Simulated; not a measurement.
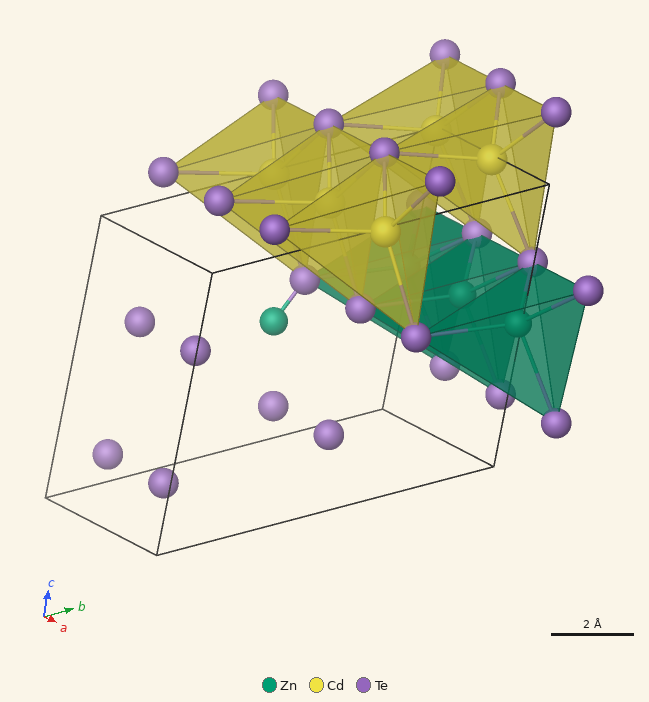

Fig. 1: The structure as given in the input (polyhedral view of the cell of the calculation, seen slightly off an axis; polyhedra are completed across the faces of the cell).

# Single-point calculation, with input and output: Zn₃Cd₄Te₈ (charge −2)

Zn₃Cd₄Te₈ (defect cell, 15 atoms in the cell, total charge −2), computed with DFT PBEsol, scalar-relativistic, plane waves, PAW.

The structure derives from a Materials Project entry. The run did not end well. It belongs to a series of runs on one base structure; here: half-way along the straight path, unrelaxed.

The program's output
```
Engine: dft, aarch64-unknown-linux-gnu
Pseudopotentials: kind: paw
Pseudopotential: Zn, paw, valence charge 12, recommended cutoff 420 eV (normal), Zn.paw
Pseudopotential: Cd, paw, valence charge 20, recommended cutoff 420 eV (normal), Cd.paw
Pseudopotential: Te, paw, valence charge 16, recommended cutoff 420 eV (normal), Te.paw
Functional definition: PBEsol
  exchange = pbesol_x
  correlation = pbesol_c
Crystal: 15 atoms, lattice volume = 495.308 Å³
Basis set: ecut = 420 eV, 9649 PW (Γ), exchange–correlation on 120×120×120 points (8 copies of the dense FFT grid, shifted against one another)
Bands: 148, of which v1, the nominal top of the filled ones, is band 123 counted from 1 (122 counted from 0)
Symmetry: 1 space group operations
Space group: P1 (ITA 1), of the structure as read, at distance tolerance 7.9e-5 Å
k-points: 19 of 36 (time reversal used)
Non-local potential: Zn, projectors of the file, l = 0: 2, l = 1: 2, l = 2: 3, l = 3: 1
Non-local potential: Cd, projectors of the file, l = 0: 3, l = 1: 2, l = 2: 2, l = 3: 1
Non-local potential: Te, projectors of the file, l = 0: 2, l = 1: 2, l = 2: 2, l = 3: 2
PAW form: soft (Blöchl's): semilocal exchange-correlation on the pseudo side does not see the compensation charge
PAW frozen core: Zn, regenerated for the run's functional, and the local potential with it (the file was generated under x = pbe(κ = 0.804, μ = 0.2195149727645171), c = pbe(β = 0.06672455060314922))
PAW frozen core: Cd, regenerated for the run's functional, and the local potential with it (the file was generated under x = pbe(κ = 0.804, μ = 0.2195149727645171), c = pbe(β = 0.06672455060314922))
PAW frozen core: Te, regenerated for the run's functional, and the local potential with it (the file was generated under x = pbe(κ = 0.804, μ = 0.2195149727645171), c = pbe(β = 0.06672455060314922))
PAW one-centre angular grid: Zn, 590 points (default); XC on 64 Gauss nodes
PAW one-centre angular grid: Cd, 590 points (default); XC on 64 Gauss nodes
PAW one-centre angular grid: Te, 590 points (default); XC on 64 Gauss nodes
Initial density: superposition of atomic densities (neutral atoms scaled as one to the charged cell's electrons: chi_scale 0, normalization atom), corrected by the library's trained network
Initial wavefunctions: pseudopotential atomic-orbital guess
Functional: x = pbesol(κ = 0.804, μ = 0.12345679012345678), c = pbesol(β = 0.046)
SCF iter   1: F=—  HF=-97934.446608 eV  |F-HF|=—  |Δ(HF+E_count)|=         —  Δρ=5.08e-1  dr2=2.33e3  ethr=1.77e-3  ⟨swp⟩=8.4  Hψ=13118  notcnv=0  defer=94
preconditioner: auto → LDOS  [metal: Δε(μ)=0.034 eV  Ē_g=11.464 eV  σ=0.050 eV  W_gap=0.34  n_scr=112 (ndim 8)  ℏωp=20.0 eV  f_vac=0.216  D(μ)=2.72/eV (n_scr^D=8)  β→1.0]
SCF iter   2: F=—  HF=-101955.621228 eV  |F-HF|=—  |Δ(HF+E_count)|=    4.02e3  Δρ=1.75e0  dr2=3.92e4  ethr=1.77e-3  ⟨swp⟩=35.8  Hψ=93225  notcnv=0  defer=424  recentre
SCF iter   3: F=—  HF=-97846.848045 eV  |F-HF|=—  |Δ(HF+E_count)|=    4.11e3  Δρ=2.23e-1  dr2=3.34e2  ethr=1.77e-3  ⟨swp⟩=16.7  Hψ=33291  notcnv=0  defer=395
SCF iter   4: F=—  HF=-97766.381183 eV  |F-HF|=—  |Δ(HF+E_count)|=    8.05e1  Δρ=1.59e-1  dr2=9.45e1  ethr=1.77e-3  ⟨swp⟩=13.3  Hψ=11881  notcnv=0  defer=402
SCF iter   5: F=—  HF=-97741.761330 eV  |F-HF|=—  |Δ(HF+E_count)|=    2.46e1  Δρ=7.46e-2  dr2=3.48e1  ethr=1.77e-3  ⟨swp⟩=11.1  Hψ=9146  notcnv=0  defer=397
SCF iter   6: F=—  HF=-97736.249301 eV  |F-HF|=—  |Δ(HF+E_count)|=    5.51e0  Δρ=5.30e-2  dr2=9.54e0  ethr=1.77e-3  ⟨swp⟩=8.4  Hψ=7388  notcnv=0  defer=435
SCF iter   7: F=—  HF=-97735.164955 eV  |F-HF|=—  |Δ(HF+E_count)|=    1.08e0  Δρ=3.11e-2  dr2=3.82e0  ethr=1.77e-3  ⟨swp⟩=6.7  Hψ=5825  notcnv=0  defer=439
SCF iter   8: F=—  HF=-97734.296097 eV  |F-HF|=—  |Δ(HF+E_count)|=   8.69e-1  Δρ=1.24e-2  dr2=1.46e0  ethr=1.55e-3  ⟨swp⟩=6.0  Hψ=5800  notcnv=0  defer=426
SCF iter   9: F=—  HF=-97734.057501 eV  |F-HF|=—  |Δ(HF+E_count)|=   2.39e-1  Δρ=7.35e-3  dr2=7.14e-1  ethr=5.92e-4  ⟨swp⟩=6.3  Hψ=4556  notcnv=0  defer=396
SCF iter  10: F=—  HF=-97733.865402 eV  |F-HF|=—  |Δ(HF+E_count)|=   1.92e-1  Δρ=3.87e-3  dr2=1.24e-1  ethr=2.90e-4  ⟨swp⟩=6.8  Hψ=5622  notcnv=0  defer=425
SCF iter  11: F=—  HF=-97733.835429 eV  |F-HF|=—  |Δ(HF+E_count)|=   3.00e-2  Δρ=1.19e-3  dr2=2.20e-2  ethr=5.05e-5  ⟨swp⟩=5.7  Hψ=4677  notcnv=0  defer=392
SCF iter  12: F=—  HF=-97733.832234 eV  |F-HF|=—  |Δ(HF+E_count)|=   3.20e-3  Δρ=5.77e-4  dr2=5.32e-3  ethr=8.94e-6  ⟨swp⟩=5.9  Hψ=5701  notcnv=0  defer=365
SCF iter  13: F=—  HF=-97733.831078 eV  |F-HF|=—  |Δ(HF+E_count)|=   1.16e-3  Δρ=2.74e-4  dr2=5.72e-4  ethr=2.16e-6  ⟨swp⟩=3.9  Hψ=5354  notcnv=0  defer=344
```

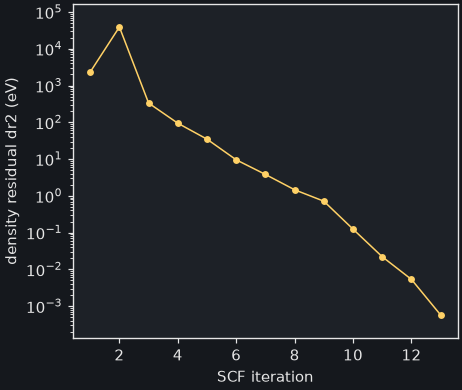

Fig. 2: Convergence of the self-consistent field: density residual dr2 against the SCF iteration. The run ended after 13 iterations.

```
Error: SIGTERM received: cancelled by the caller after 13 completed SCF iterations
```

This output came from the following input.

Input file
```yaml
crystal:
  lattice:
    - [4.4298956842, -7.6728043973, 0.0]
    - [8.8597913685, 0.0, 0.0]
    - [4.4298956842, -2.5576014658, 7.2861427087]
  atoms:
    - { symbol: Zn, position: [0.2366360072, 0.5149386983, 0.511811414] }
    - { symbol: Zn, position: [1.0007851129, 0.9866336504, 0.5118034696] }
    - { symbol: Zn, position: [0.500784894, 0.9866336654, 0.5118034585] }
    - { symbol: Cd, position: [0.5085937293, -0.0073563003, 0.9901405334] }
    - { symbol: Cd, position: [0.0085933063, -0.0073560062, 0.9901410683] }
    - { symbol: Cd, position: [0.4998551487, 0.5158044612, 0.984440847] }
    - { symbol: Cd, position: [-0.0001455799, 0.5158044497, 0.984440859] }
    - { symbol: Te, position: [0.6280140563, 0.137960792, 0.6060536587] }
    - { symbol: Te, position: [0.1280138523, 0.1379608521, 0.6060539982] }
    - { symbol: Te, position: [0.6352265913, 0.6252795914, 0.6043167551] }
    - { symbol: Te, position: [0.1352263205, 0.6252795849, 0.6043167624] }
    - { symbol: Te, position: [0.1158635918, 0.61163879, 0.1566025024] }
    - { symbol: Te, position: [0.6158631554, 0.6116387001, 0.1566034637] }
    - { symbol: Te, position: [0.1186765809, 0.1229010362, 0.1397410888] }
    - { symbol: Te, position: [0.6186762421, 0.1229010439, 0.1397410933] }
total_charge: -2
basis:
  ecutwfc: 420
kpoints:
  mp_grid: { grid: [3, 3, 4] }
hamiltonian:
  xc: pbesol
scf:
  occupations: { method: gaussian, width: 0.05 }
output:
  forces: true
  stress: true
  eigenvalues: true
  write_density: true
  write_potential: true
  elf: true
  volumetric_format: npy
```

Launched with:
```bash
dft run input.yaml --threads 4 --pin off --max-ram 9216MiB --backend cpu --events-out ev --progress --plain --runs-dir out
```

Outcome

```json
{"quantity": "outcome", "value": "stopped at the time limit"}
{"quantity": "hardware", "value": "4 threads of Arm Neoverse V2, 24 GiB of memory available, shared host"}
{"quantity": "wall time", "value": "2.4 min (CPU time 9.6 min)"}
{"quantity": "peak memory", "value": "2.2 GiB"}
```

What went wrong

The run was cut off by its time limit, so the output is incomplete.
